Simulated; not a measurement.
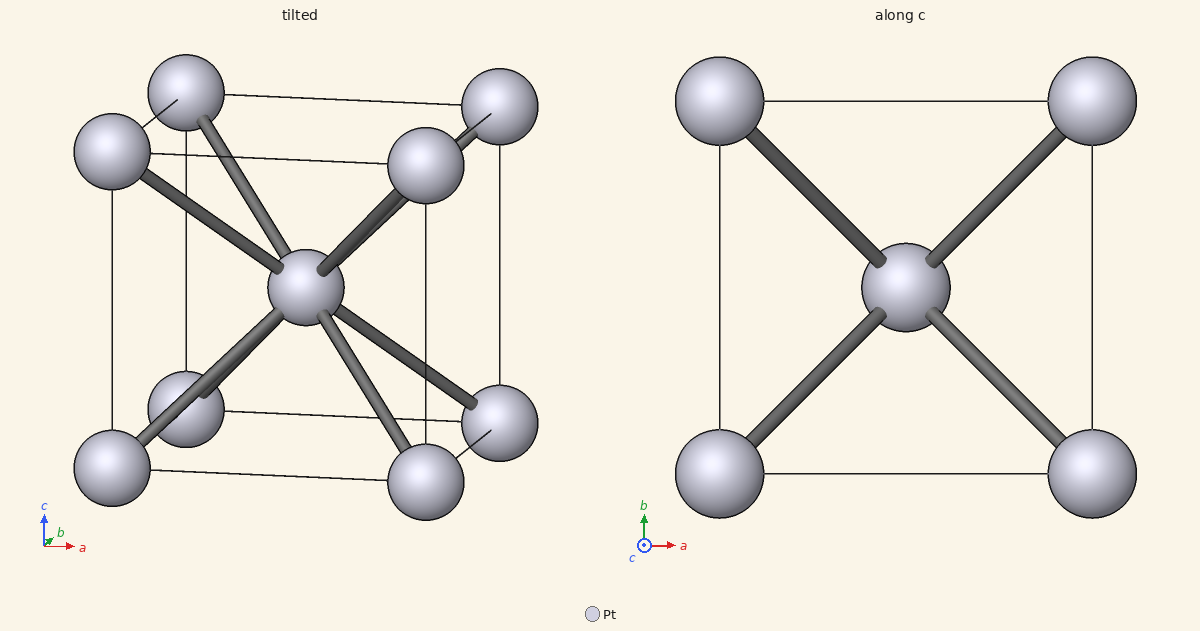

A ball-and-stick rendering, viewed slightly off an axis and along the c axis. One conventional unit cell is framed, with atoms on its boundary repeated.

Lattice: a = 3.14 Å, b = 3.14 Å, c = 3.14 Å, α = 90.00°, β = 90.00°, γ = 90.00°.

Bond cut-offs: Pt–Pt up to 3.04 Å (cut-off distances).

Q: What is the cell content?

A: 2 (platinum), counting shared atoms by their share.

Q: State the lattice type.

A: Body-centred cubic.

Q: What space-group symmetry does the structure have?

A: Im-3m (No. 229), with Pt on 2a.

The model was built from a structure listed in the Materials Project. Earlier steps of the study, as a rule a relaxation of our own, may have changed the cell and positions, so they can lie some per cent off the listed ones. The program was used for an electronic-structure calculation on it.

Time and hardware: a run of the r2SCAN single point behind this took 9 s of wall time on one thread of Intel Xeon at 2.5 GHz (Skylake/Cascade Lake), with a peak memory of 0.35 GiB. The host was shared with other jobs. The program was a development build.
